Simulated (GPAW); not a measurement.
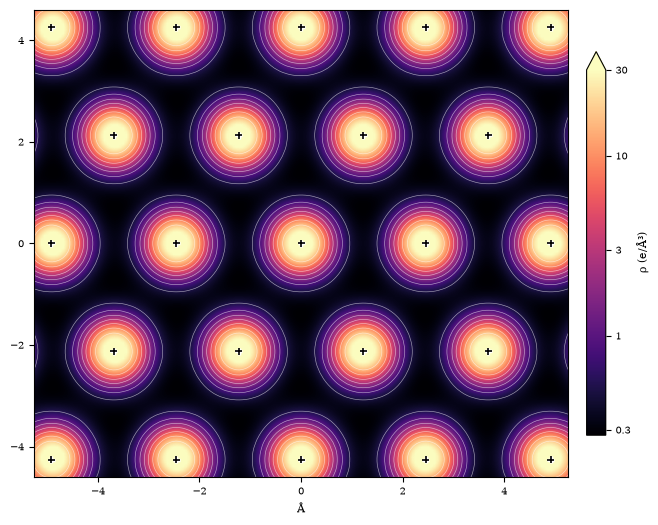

The valence pseudo-density on a plane through atoms (crosses mark nuclei in the plane).

The calculation used GPAW, Kohn-Sham DFT of a periodic cell, PBE, GPAW PAW data sets (gpaw-data 1.2.1).

Candidates:
A. MoS2, a = 3.23 Å, b = 3.23 Å, c = 6.31 Å, α = 90.00°, β = 90.00°, γ = 120.00°. Space group P-3m1; a cell that goes back to a database of computed crystals (as listed there, or changed since), not necessarily the ambient phase; not relaxed (largest force 0.3 eV/Å).
B. HfN, a = 3.13 Å, b = 3.13 Å, c = 5.42 Å, α = 90.00°, β = 90.00°, γ = 120.00°. Space group P6₃/mmc; a cell that goes back to a database of computed crystals (as listed there, or changed since), not necessarily the ambient phase; computed pressure about 4 GPa in this cell.
C. Ni, a = 3.48 Å, b = 3.48 Å, c = 3.48 Å, α = 90.00°, β = 90.00°, γ = 90.00°. Space group Fm-3m; a cell that goes back to a database of computed crystals (as listed there, or changed since), not necessarily the ambient phase; computed pressure about 10 GPa in this cell; spin-polarised.

### Which candidate gave the map?

Candidate C: Ni on the (111) plane of the conventional cell, which holds Ni. Ni–Ni (2.46 Å): ρ at the midpoint is about 0.35 e/Å³.

Run times: 3 timed runs behind this needed 18 to 32 s of wall time each, on one thread of Arm Neoverse V1 or Arm Neoverse V2. The hosts were shared with other jobs.
